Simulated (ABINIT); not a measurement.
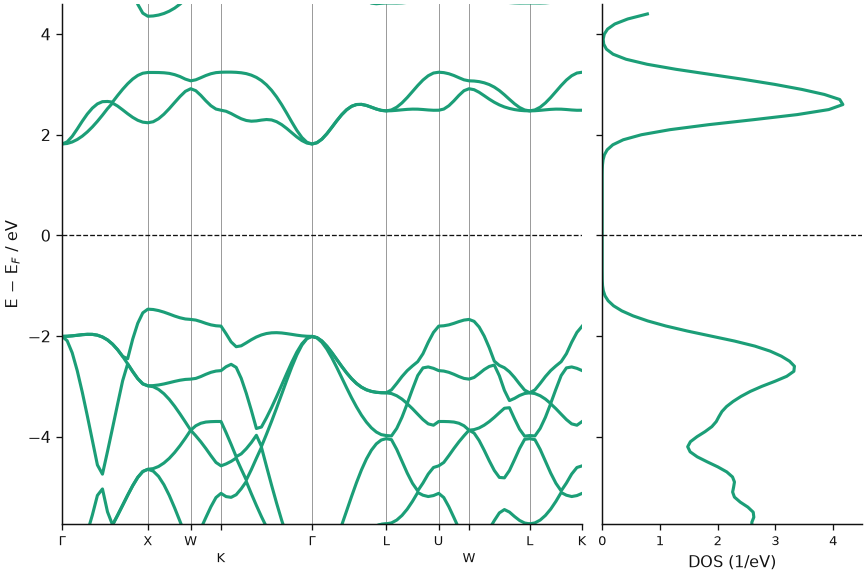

Band structure and density of states. Energies are counted from the Fermi level. The path runs straight from each named point to the next. The DOS curve is built from the levels of the k mesh with Gaussians 0.55 eV wide, which also blur the band edges; ripples of that width can come from the mesh.

Calculation on fluorite-type ZrO₂, space group Fm-3m (No. 225), 3 atoms in the primitive cell; cubic a = 5.090 Å.

Computed with ABINIT: PBEsol, JTH PAW PBE v2.0, no spin polarisation, no spin-orbit coupling, 9×9×9 k mesh, 626 eV cutoff, Fermi-Dirac smearing of 0.05 eV.

What does the band structure say about the gap?

The bands leave a gap. The gap along this path is 3.28 eV and indirect, from the valence-band top at X to the conduction-band bottom at Γ; the smallest direct gap is 3.70 eV, at X.

What are the direct gaps at L, Γ and U?

The direct gaps are 5.60 eV at L, 3.82 eV at Γ and 4.29 eV at U.

How many bands meet at the valence-band top?

The top valence level at X is a single band, not degenerate (spin aside).

The PAW data sets were made with another functional. LDA, GGA and most meta-GGA functionals understate gaps. The cell is at −4 GPa in this functional. The usual form of ZrO2 is monoclinic (baddeleyite).

Cost: the PBEsol band structure behind this (3 atoms in its input) took 55 s of wall time on one thread of Arm Neoverse V2. The command was `abinit run.abi > log 2>&1`. The host was shared with other jobs.
